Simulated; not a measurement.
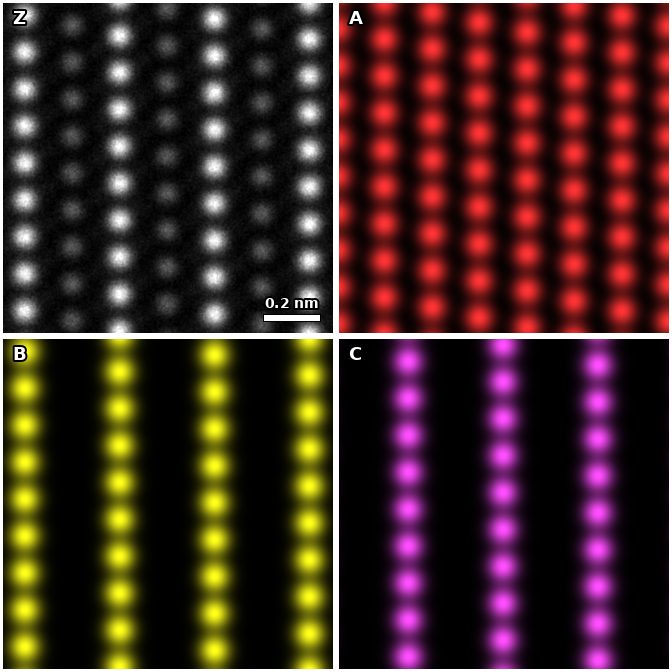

AgBiS2 (R-3m, No. 166) along [101]. Panel Z: Simulated incoherent Z contrast: every atom adds Z^1.8 spread by a probe of 0.66 Å full width; channelling and multiple scattering are left out. The probe carries 25 % of its weight in a tail 2.5 times as wide. Shot noise was added. The other panels are simulated element maps (the number of atoms of one element along the beam, blurred by 0.9 Å; each on its own scale, no channelling). Structure used: the input geometry of an electronic-structure calculation (not necessarily at equilibrium).

```xyz
12
Lattice="4.0497 0.0000 0.0000 -2.0249 3.5072 0.0000 0.0000 0.0000 19.1091" Properties=species:S:1:pos:R:3 pbc="T T T"
Ag    0.0000    2.3381    3.1848
Bi    0.0000    0.0000    0.0000
S     0.0000    0.0000    4.7277
S     2.0249    1.1691    1.6420
Ag    0.0000    0.0000    9.5545
Bi    2.0249    1.1691    6.3697
S     2.0249    1.1691   11.0974
S     0.0000    2.3381    8.0117
Ag    2.0249    1.1691   15.9242
Bi    0.0000    2.3381   12.7394
S     0.0000    2.3381   17.4671
S     0.0000    0.0000   14.3814
```

### Which element does each lettered map show?

A: S, B: Bi, C: Ag. The projected cell (1.34 × 3.50 Å, 100°) holds 4 columns: 2 of S, 1 of Ag and 1 of Bi. No column is shared by two of the mapped elements.

The PBEsol single point behind this (16 atoms in its input) took 8.8 s of wall time on 4 threads (processor not recorded). Launch command: `dft run input.yaml --threads 4 --pin off --max-ram 5120MiB --backend cpu --events-out ev --progress --plain --runs-dir out`. The program was a development build.
